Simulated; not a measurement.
# NbRh (P4/mmm): notebook

The runs below take NbRh through relaxation of cell and atoms, with RPBE, PBEsol+D4, RPBE+D3(BJ).

All numbers are computed with an electronic-structure code; they aren't measurements. Logs are shortened: lines on timing, memory, paths and dates and some standing lists are left out, and cuts for length are marked.

## (1) The structure

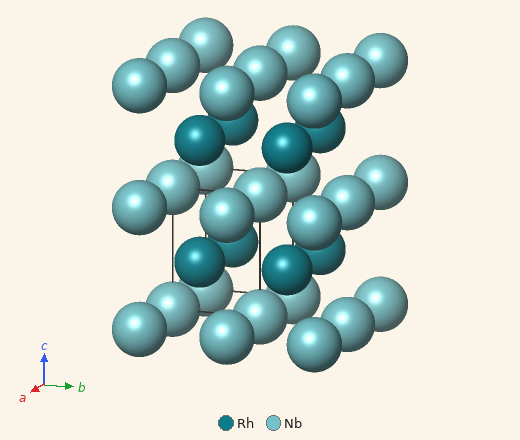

The structure, seen slightly off an axis (rhodium blue, niobium teal).

## (2) Relaxation of cell and atoms, RPBE

File input.yaml:

```yaml
crystal:
  lattice:
    - [2.842, 0.0, 0.0]
    - [0.0, 2.842, 0.0]
    - [0.0, 0.0, 3.809]
  atoms:
    - { symbol: Rh, position: [0.5, 0.5, 0.5] }
    - { symbol: Nb, position: [0.0, 0.0, 0.0] }
hamiltonian:
  xc: rpbe
  pseudopotentials: { kind: paw }
kpoints:
  mp_grid: { grid: [9, 9, 7] }
scf:
  occupations: { method: fermi_dirac, width: 0.05 }
output:
  forces: true
  stress: true
  eigenvalues: true
relax:
  f_tol: 0.01
  max_steps: 40
  cell: { stress_tol: 0.05 }
```

Potentials or basis: built-in PAW.

The run is started by

```
> dft run input.yaml --threads 2 --pin off --max-ram 5632MiB --backend cpu --events-out ev --progress --plain --runs-dir out
```

The program printed:

```text
Warning: RAYON_NUM_THREADS=2 ignored (pool sized by the plan → 2); use --threads N
Engine: dft, aarch64-unknown-linux-gnu
Pseudopotentials: kind: paw
Pseudopotential: Rh, paw, valence charge 17, recommended cutoff 420 eV (normal), Rh.paw
Pseudopotential: Nb, paw, valence charge 13, recommended cutoff 420 eV (normal), Nb.paw
Functional definition: RPBE
  parameter kappa = 0.804
  parameter beta = 0.06672455060314922
  exchange = rpbe_x(kappa = kappa, mu = beta*pi^2/3)
  correlation = pbe_c(beta = beta)
Crystal: 2 atoms, lattice volume = 30.765 Å³
Basis set: ecut = 420 eV, 617 PW (Γ), exchange–correlation on 40×40×54 points (8 copies of the dense FFT grid, shifted against one another)
Bands: 19, of which v1, the nominal top of the filled ones, is band 15 counted from 1 (14 counted from 0)
Symmetry: 16 space group operations
Space group: P4/mmm (ITA 123), of the structure as read, at distance tolerance 3.1e-5 Å
k-points: 60 of 567
Non-local potential: Rh, projectors of the file, l = 0: 3, l = 1: 2, l = 2: 2, l = 3: 1
Non-local potential: Nb, projectors of the file, l = 0: 3, l = 1: 2, l = 2: 2, l = 3: 1
PAW form: soft (Blöchl's): semilocal exchange-correlation on the pseudo side does not see the compensation charge
PAW frozen core: Rh, regenerated for the run's functional, and the local potential with it (the file was generated under x = pbe(κ = 0.804, μ = 0.2195149727645171), c = pbe(β = 0.06672455060314922))
PAW frozen core: Nb, regenerated for the run's functional, and the local potential with it (the file was generated under x = pbe(κ = 0.804, μ = 0.2195149727645171), c = pbe(β = 0.06672455060314922))
PAW one-centre angular grid: Rh, 590 points (default); XC on 64 Gauss nodes
PAW one-centre angular grid: Nb, 590 points (default); XC on 64 Gauss nodes
Initial density: superposition of atomic densities (neutral atoms: chi_scale 0, normalization atom), corrected by the library's trained network
Initial wavefunctions: pseudopotential atomic-orbital guess
Functional: x = rpbe, c = pbe(β = 0.06672455060314922)
SCF iter   1: F=—  HF=-10970.354962 eV  |F-HF|=—  |Δ(HF+E_count)|=         —  Δρ=1.26e-2  dr2=7.32e-2  ethr=1.77e-3  ⟨swp⟩=4.5  Hψ=4656  notcnv=0
preconditioner: auto → none  [metal: Δε(μ)=0.030 eV  Ē_g=5.304 eV  σ=0.050 eV  W_gap=0.15  n_scr=6 (ndim 8)  ℏωp=25.0 eV  f_vac=0.000  D(μ)=1.53/eV (n_scr^D=14)  sad-step TF]
SCF iter   2: F=—  HF=-10970.351738 eV  |F-HF|=—  |Δ(HF+E_count)|=   3.22e-3  Δρ=7.75e-3  dr2=3.25e-2  ethr=2.44e-4  ⟨swp⟩=1.1  Hψ=1628  notcnv=0
SCF iter   3: F=—  HF=-10970.348514 eV  |F-HF|=—  |Δ(HF+E_count)|=   3.22e-3  Δρ=1.51e-3  dr2=9.31e-4  ethr=1.08e-4  ⟨swp⟩=1.5  Hψ=1180  notcnv=0
SCF iter   4: F=—  HF=-10970.348413 eV  |F-HF|=—  |Δ(HF+E_count)|=   1.01e-4  Δρ=2.74e-4  dr2=1.23e-5  ethr=3.10e-6  ⟨swp⟩=2.0  Hψ=1460  notcnv=0
[... 53 lines left out ...]
SCF iter   3: F=—  HF=-10970.399584 eV  |F-HF|=—  |Δ(HF+E_count)|=   2.49e-5  Δρ=1.92e-5  dr2=2.06e-8  ethr=1.08e-9  ⟨swp⟩=2.4  Hψ=2018  notcnv=0
SCF iter   4: F=—  HF=-10970.399585 eV  |F-HF|=—  |Δ(HF+E_count)|=   2.47e-7  Δρ=3.55e-6  dr2=5.63e-10  ethr=6.87e-11  ⟨swp⟩=2.8  Hψ=2115  notcnv=0
SCF iter   5: F=—  HF=-10970.399585 eV  |F-HF|=—  |Δ(HF+E_count)|=   7.51e-9  Δρ=4.17e-7  dr2=3.53e-11  ethr=1.88e-12  ⟨swp⟩=2.7  Hψ=2064  notcnv=0
SCF iter   6: F=-10970.399585 eV  HF=-10970.399585 eV  |F-HF|=0.00e0  |Δ(HF+E_count)|=  3.64e-12  Δρ=5.13e-8  dr2=2.77e-13  ethr=1.00e-12  ⟨swp⟩=5.0  Hψ=4501  notcnv=0
SCF 5 converged in 6 iterations: F = -10970.399585 eV  dr2 = 2.77e-13
relax step   5: F+E_penalty+E_count = -10970.39958453 eV  Δ(F+E_penalty+E_count) = -7.347e-4 eV  max|allowed force component| = 1.018e-28 eV/Å  Δτ_max = 0.0000 Å  P = +0.010 GPa  Ω = 32.229 Å³  stress off target by 3.20e-2 GPa  SCF on the basis re-selected at this cell (its energy is not comparable with the rows above)  (6 SCF iters)
basis re-selected at this cell: Δ(F+E_penalty+E_count) = -7.347e-4 eV, ΔP = -0.005 GPa vs the last step (what re-selecting the basis moved, of the pressure what is left beyond the Pulay correction that the steps carried, after the strain that the cell walked since its last selection, with what the two solves' SCF thresholds leave and, on support functions, any second-order correction that the steps lacked; it is no measure of the basis error at this ecutwfc). This SCF's stress stands 3.20e-2 GPa from its target on what of the cell is left free (relax.cell.stress_tol is 5.00e-2 GPa) and its largest allowed force component is 1.02e-28 eV/Å (relax.f_tol is 1.00e-2 eV/Å): within both
SCF converged after 6 iterations
Free energy (F): -10970.399585 eV
Harris-Foulkes:  -10970.399585 eV  (|F-HF|=0.00e0)
Internal energy: -10970.386925 eV  (E = F + TS)
E sigma→0 (E₀):  -10970.393255 eV
Entropy (-TS):   -0.012660 eV (-6.330 meV/atom)
Fermi energy:    19.605039 eV
--- Per-component energies (eV) ---
  E_band       = -177.551699
  E_kinetic    = 967.212101
  E_local      = -2449.629165  (includes V_loc(G=0)·N_el)
  E_nonlocal   = 471.322066
  E_hartree    = 851.110434
  E_xc         = -398.161260
  E_vxc        = -491.780256  (∫ρ·V_xc dr)
  E_paw        = -6673.875401  (= ΣΔE_a)
  E_vpaw       = -376.898247  (= ΣTr[D̂ρ^β])
  E_aug_tail   = 0.000919  (compensation charges beyond the density's cutoff)
  E_ewald      = -3738.176579
  E_core_change = -0.190039  (= ΣΔE_core)
  E_smearing   = -0.012660  (= −TS)
  E_closure    = -0.000000  (closes the sum)
  Σ components = -10970.399585   (vs F -10970.399585, Δ=0.00e0)
--- Forces (eV/Å), atoms counted from 1 ---
  atom   1  Rh    -0.00000000    -0.00000000     0.00000000
  atom   2  Nb     0.00000000     0.00000000     0.00000000
  max |Σ_I F_I| component: 2.00e-28 eV/Å
--- Stress (GPa, compression-positive) ---
        0.030376       0.000000       0.000000
        0.000000       0.030376       0.000000
        0.000000       0.000000      -0.032023
  P = ⅓ Tr σ = 0.0096 GPa (0.096 kbar)
--- Band table (eV; the first three rows and the last of 60) ---
  k-point 0: bands = ["-58.7496", "-35.3136", "-26.6941", "-26.5175", "-26.5175", "-11.3851", "-10.8945", "-10.8945", "12.7740", "14.4819", "14.9614", "17.5466", "17.5466", "18.6713", "19.0243", "20.6871", "23.5345", "23.5345", "23.7280"]
  k-point 1: bands = ["-58.7496", "-35.3142", "-26.6925", "-26.5174", "-26.5174", "-11.3994", "-10.8954", "-10.8954", "13.0534", "14.6378", "15.0725", "17.6463", "17.6463", "18.4562", "19.0498", "20.3741", "23.0355", "23.1245", "23.1245"]
  k-point 2: bands = ["-58.7495", "-35.3154", "-26.6889", "-26.5170", "-26.5170", "-11.4314", "-10.8976", "-10.8976", "13.8237", "15.0252", "15.3779", "17.9060", "17.9060", "17.9290", "19.1088", "19.4577", "21.7557", "22.2880", "22.2880"]
  k-point 59: bands = ["-58.7187", "-35.1212", "-26.6898", "-26.6894", "-26.6560", "-11.6456", "-11.6446", "-11.2505", "15.7312", "16.1354", "16.4341", "16.5228", "17.9214", "18.0359", "18.6823", "20.2171", "22.2596", "24.7882", "27.8036"]
--- Relaxed structure (4 steps of the walk, 3 accepted, 1 SCFs on fresh bases) ---
  F+E_penalty+E_count = -10970.39958453 eV   max|allowed force component| = 1.018e-28 eV/Å   (the final SCF, on the basis selected at the relaxed cell)
  cell:  # Å, volume = 32.2287 Å³
    - [2.873417183395205, -2.1835083930565437e-35, 0.0]
    - [-2.1835083930565437e-35, 2.873417183395205, 0.0]
    - [0.0, 0.0, 3.903419762617648]
  atoms:
    - { symbol: Rh, position: [0.5000000000000001, 0.5000000000000001, 0.5000000000000001] }
    - { symbol: Nb, position: [3.970705759287108e-36, 1.0588548691432289e-36, 0.0] }
```

Run time: 6.5 s. Hardware: 2 threads of Arm Neoverse V1, shared host; peak memory 0.33 GiB.

What came out:

```
Free energy                            : -10970.3996 eV
Relaxed volume                         : 16.11 Å³/atom
Relaxed cell                           : a = 2.873 Å, b = 2.873 Å, c = 3.903 Å, α = 90.00°, β = 90.00°, γ = 90.00°
Space group after relaxing (to 0.05 Å) : P4/mmm (No. 123)
Energy gained by relaxing              : 25.6 meV/atom
Ionic steps                            : 4
Pressure after relaxing                : 0.0 GPa
Band gap on the k mesh                 : none (metal or under the smearing width)
```

Step by step:
```tsv
step	energy change (eV)	largest force (eV/Å)	volume (Å³)
1	0.0000	0.0000	30.77
2	-0.0504	0.0000	32.24
3	-0.0504	0.0000	32.23
4	-0.0512	0.0000	32.23
```

Final structure:
```cif
data_structure
_symmetry_space_group_name_H-M 'P 1'
_symmetry_Int_Tables_number 1
_cell_length_a 2.8734
_cell_length_b 2.8734
_cell_length_c 3.9034
_cell_angle_alpha 90.000
_cell_angle_beta 90.000
_cell_angle_gamma 90.000
_cell_volume 32.23
loop_
_atom_site_label
_atom_site_type_symbol
_atom_site_fract_x
_atom_site_fract_y
_atom_site_fract_z
_atom_site_occupancy
Rh1 Rh 0.50000 0.50000 0.50000 1
Nb1 Nb 0.00000 0.00000 0.00000 1
```

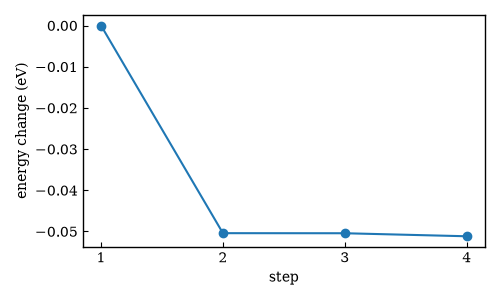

Energy along the run.

Caveat: the plane-wave basis is chosen anew once the cell has moved, so the energies of steps on either side of that aren't comparable; the PAW data sets come from PBE, with cores solved anew for the run's functional, which leaves a small shift of forces and pressure.

## (3) Relaxation of cell and atoms, PBEsol+D4

input.yaml, as its differences from that of step 2:

```diff
@@ -9,4 +9,5 @@
 hamiltonian:
-  xc: rpbe
+  xc: pbesol
   pseudopotentials: { kind: paw }
+  dispersion: d4
 kpoints:
```

Potentials or basis: built-in PAW.

The run is started by

```
> dft run input.yaml --threads 2 --pin off --max-ram 5632MiB --backend cpu --events-out ev --progress --plain --runs-dir out
```

Wall time 7.6 s (2 threads of Arm Neoverse V1, shared host); peak memory 0.33 GiB.

It converged, with:

```yaml
Free_energy: -10835.7234 eV
Relaxed_volume: 15.10 Å³/atom
Relaxed_cell: a = 2.809 Å, b = 2.809 Å, c = 3.828 Å, α = 90.00°, β = 90.00°, γ = 90.00°
Space_group_after_relaxing_to_0.05_Å: P4/mmm (No. 123)
Energy_gained_by_relaxing: 5.6 meV/atom
Ionic_steps: 5
Pressure_after_relaxing: 0.0 GPa
Band_gap_on_the_k_mesh: none (metal or under the smearing width)
```

The path:
| step | energy change (eV) | largest force (eV/Å) | volume (Å³) |
| --- | --- | --- | --- |
| 1 | 0.0000 | 0.0000 | 30.77 |
| 2 | -0.0114 | 0.0000 | 30.24 |
| 3 | -0.0115 | 0.0000 | 30.21 |
| 4 | -0.0115 | 0.0000 | 30.20 |
| 5 | -0.0113 | 0.0000 | 30.20 |

Final structure:
```
CELL_PARAMETERS angstrom
2.80897 0.00000 0.00000
0.00000 2.80897 0.00000
0.00000 0.00000 3.82809
ATOMIC_POSITIONS crystal
Rh 0.50000 0.50000 0.50000
Nb 0.00000 0.00000 0.00000
```

Levels at points of the mesh, in eV from the Fermi level:
| k point | band 13 | band 14 | band 15 | band 16 | band 17 | band 18 |
| --- | --- | --- | --- | --- | --- | --- |
| (0.00, 0.00, 0.00) | -2.24 | -1.05 | -0.57 | 1.18 | 4.34 | 4.34 |

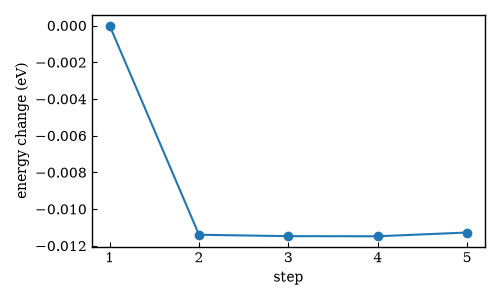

Energy along the run.

Caveat: the plane-wave basis is chosen anew once the cell has moved, so the energies of steps on either side of that aren't comparable; pairwise dispersion overbinds metals, which lowers pressure and volume; the PAW data sets come from PBE, with cores solved anew for the run's functional, which leaves a small shift of forces and pressure.

## (4) Relaxation of cell and atoms, RPBE+D3(BJ)

input.yaml, as its differences from that of step 3:

```diff
@@ -9,5 +9,5 @@
 hamiltonian:
-  xc: pbesol
+  xc: rpbe
   pseudopotentials: { kind: paw }
-  dispersion: d4
+  dispersion: d3bj
 kpoints:
@@ -20,2 +20,6 @@
   eigenvalues: true
+  write_density: true
+  write_potential: true
+  elf: true
+  volumetric_format: npy
 relax:
```

The run is started by

```
> dft run input.yaml --threads 2 --pin off --max-ram 5632MiB --backend cpu --events-out ev --progress --plain --runs-dir out
```

Run time: 7.2 s. Hardware: 2 threads of Arm Neoverse V1, shared host; peak memory 0.34 GiB.

Results (log left out):

* Free energy: -10979.0920 eV
* Relaxed volume: 13.44 Å³/atom
* Relaxed cell: a = 2.694 Å, b = 2.694 Å, c = 3.704 Å, α = 90.00°, β = 90.00°, γ = 90.00°
* Space group after relaxing (to 0.05 Å): P4/mmm (No. 123)
* Energy gained by relaxing: 241.0 meV/atom
* Ionic steps: 6
* Pressure after relaxing: 0.0 GPa
* Band gap on the k mesh: none (metal or under the smearing width)

Step by step:
```
step  energy change (eV)  largest force (eV/Å)  volume (Å³)
   1              0.0000                0.0000        30.77
   2             -0.4761                0.0000        26.65
   3             -0.4838                0.0000        26.91
   4             -0.4845                0.0000        26.88
   5             -0.4845                0.0000        26.88
   6             -0.4820                0.0000        26.88
```

Final structure:
```xyz
2
Lattice="2.6936 0.0000 0.0000 0.0000 2.6936 0.0000 0.0000 0.0000 3.7042" Properties=species:S:1:pos:R:3 pbc="T T T"
Rh    1.3468    1.3468    1.8521
Nb    0.0000    0.0000    0.0000
```

Levels at points of the mesh, in eV from the Fermi level:
| k point | band 13 | band 14 | band 15 | band 16 | band 17 | band 18 |
| --- | --- | --- | --- | --- | --- | --- |
| (0.00, 0.00, 0.00) | -2.62 | -1.38 | -0.61 | 1.28 | 5.00 | 5.00 |

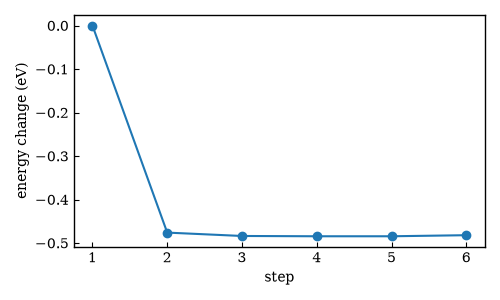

Energy along the run.

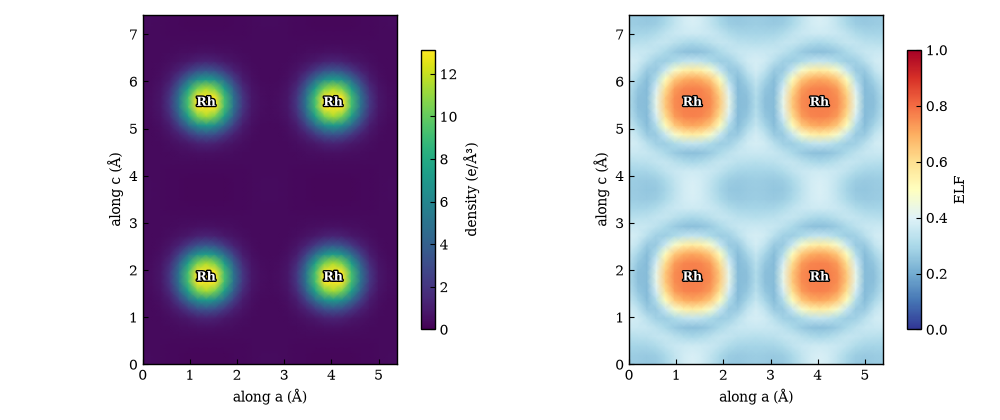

Density (left) and ELF (right) in the ac plane at y = 0.500 (fractional), which holds Rh. Only atoms in the plane are labelled; the density scale stops at 13.12 e/Å³. Both are smooth PAW fields of the valence electrons: close to the nuclei they are not physical.

Caveat: the plane-wave basis is chosen anew once the cell has moved, so the energies of steps on either side of that aren't comparable; the volume moved by -13 % from the deposited cell, more than functionals usually miss; pairwise dispersion overbinds metals, which lowers pressure and volume; the PAW data sets come from PBE, with cores solved anew for the run's functional, which leaves a small shift of forces and pressure.

## (5) The runs side by side

```csv
level,gap on the mesh (eV),pressure (GPa),relaxed volume (Å³/atom)
RPBE,none,0.0,16.11
PBEsol+D4,none,0.0,15.10
RPBE+D3(BJ),none,0.0,13.44
```

Alike in all rows: task relaxation of cell and atoms; potentials or basis built-in PAW; no spin polarisation; cell relaxed; k mesh 9 × 9 × 7; cutoff (eV) 420; smearing fermi-dirac 0.05 eV.

Caveats: the plane-wave basis is chosen anew once the cell has moved, so the energies of steps on either side of that aren't comparable; the PAW data sets come from PBE, with cores solved anew for the run's functional, which leaves a small shift of forces and pressure; pairwise dispersion overbinds metals, which lowers pressure and volume (some runs); the volume moved by -13 % from the deposited cell, more than functionals usually miss (some runs).

Absolute energies hang on the potentials; compare differences alone.
